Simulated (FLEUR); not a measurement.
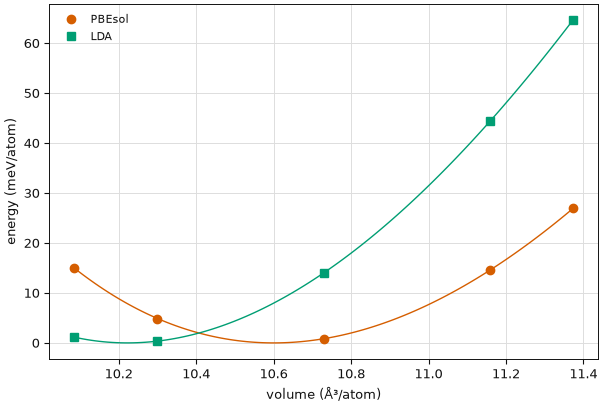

The plot gives the computed energy against volume, with one curve for each functional, for CuO (space group C2/c).

How it was computed, with FLEUR MaX-R8.1 (later development tree): all-electron LAPW DFT, no spin polarisation; energies at scaled volumes of the given cell, shape and fractions fixed, counted from the fit's minimum, third-order Birch-Murnaghan fit. All runs: no spin polarisation.

k mesh 9×9×5; occupations Fermi–Dirac; smearing width 0.05 eV; potentials all electron.

### Order the curves by fitted equilibrium volume, smallest first.

LDA 10.222, PBEsol 10.600 Å³/atom.

### Order the curves by fitted bulk modulus, smallest first.

PBEsol 174.7, LDA 195.5 GPa.

Caveats: the atomic fractions, and in a volume scan the shape, are frozen while scaling, which makes layered, chain and framework solids too stiff.
